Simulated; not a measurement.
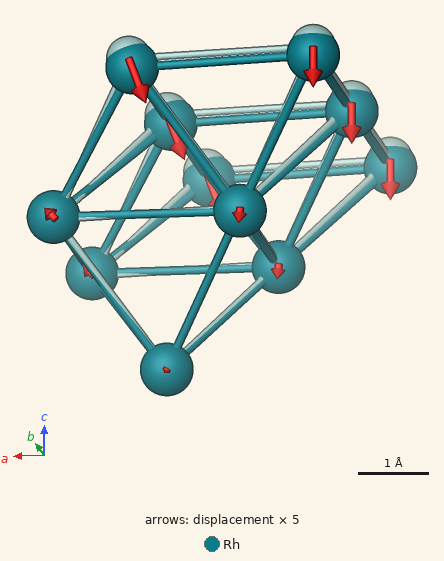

This is a constrained relaxation of a slab of composition Rh (cut from the Fm-3m phase). The starting structure is drawn faded, the final one solid; red arrows show the displacements, magnified 5 times.

A ball-and-stick model of the atoms within 4.2 Å of the atom that moves most (axes of the 1 × 3 repeat of the cell, outlined in the plane, without the vacuum), seen from a free direction.

Case: stripe over 3 of 6 cells, two steps. 12 atoms are held fixed.

All numbers below come from an electronic-structure code, DFT PBE, scalar-relativistic, plane waves, PAW.

Input
```yaml
crystal:
  lattice:
    - [16.2492207394, 0.0, 0.0]
    - [0.0, 2.7082034566, 0.0]
    - [0.0, 0.0, 19.6599561159]
  atoms:
    - { symbol: Rh, position: [0.0, 0.0, 0.0762972202] }
    - { symbol: Rh, position: [0.0833333333, 0.5, 0.1737027798] }
    - { symbol: Rh, position: [0.1666666667, 0.0, 0.0762972202] }
    - { symbol: Rh, position: [0.25, 0.5, 0.1737027798] }
    - { symbol: Rh, position: [0.3333333333, 0.0, 0.0762972202] }
    - { symbol: Rh, position: [0.4166666667, 0.5, 0.1737027798] }
    - { symbol: Rh, position: [0.5, 0.0, 0.0762972202] }
    - { symbol: Rh, position: [0.5833333333, 0.5, 0.1737027798] }
    - { symbol: Rh, position: [0.6666666667, 0.0, 0.0762972202] }
    - { symbol: Rh, position: [0.75, 0.5, 0.1737027798] }
    - { symbol: Rh, position: [0.8333333333, 0.0, 0.0762972202] }
    - { symbol: Rh, position: [0.9166666667, 0.5, 0.1737027798] }
    - { symbol: Rh, position: [0.0, 0.0, 0.2711083395] }
    - { symbol: Rh, position: [0.0833333333, 0.5, 0.3685138992] }
    - { symbol: Rh, position: [0.1666666667, 0.0, 0.2711083395] }
    - { symbol: Rh, position: [0.25, 0.5, 0.3685138992] }
    - { symbol: Rh, position: [0.3333333333, 0.0, 0.2711083395] }
    - { symbol: Rh, position: [0.4166666667, 0.5, 0.3685138992] }
    - { symbol: Rh, position: [0.5, 0.0, 0.2711083395] }
    - { symbol: Rh, position: [0.5833333333, 0.5, 0.3685138992] }
    - { symbol: Rh, position: [0.6666666667, 0.0, 0.2711083395] }
    - { symbol: Rh, position: [0.75, 0.5, 0.3685138992] }
    - { symbol: Rh, position: [0.8333333333, 0.0, 0.2711083395] }
    - { symbol: Rh, position: [0.9166666667, 0.5, 0.3685138992] }
    - { symbol: Rh, position: [0.0, 0.0, 0.4659194589] }
    - { symbol: Rh, position: [0.1666666667, 0.0, 0.4659194589] }
    - { symbol: Rh, position: [0.3333333333, 0.0, 0.4659194589] }
basis:
  ecutwfc: 420
kpoints:
  mp_grid: { grid: [2, 12, 1] }
hamiltonian:
  xc: pbe
scf:
  occupations: { method: gaussian, width: 0.1 }
output:
  forces: true
  eigenvalues: true
  populations: true
relax:
  adjacent_minimum: "off"
  f_tol: 0.02
  max_steps: 45
  constraints: [{ sites: [0, 1, 2, 3, 4, 5, 6, 7, 8, 9, 10, 11] }]
efield:
  axis: 3
  dipole_correction: true
  ramp_width: 0.04
```

Command:
```bash
dft run input.yaml --threads 4 --pin off --max-ram 11264MiB --backend cpu --events-out ev --progress --plain --runs-dir out
```

Q: What happened in the run?

A: The largest moves, 0.15 Å, are those of Rh25 and Rh27. Rh27 goes at 20° to the normal (−c side). The lattice vectors keep their values. Among the contacts that change: Rh16–Rh27 2.708 → 2.614 Å, Rh18–Rh27 2.708 → 2.631 Å, Rh16–Rh26 2.708 → 2.657 Å, Rh17–Rh18 2.708 → 2.758 Å. The energy falls by 0.233 eV per cell of the calculation in 3 accepted moves (4 points after the start). The largest force component left free by the constraints goes from 0.91 to 0.015 eV/Å. 1 step only repeated the SCF at the same geometry.

A run of the PBE relaxation behind this (27 atoms in its input) took 17 min of wall time on 4 threads of Intel Xeon at 2.5 GHz (Skylake/Cascade Lake), with a peak memory of 5.4 GiB. The host was shared, so the time is rough. The program was a development build.
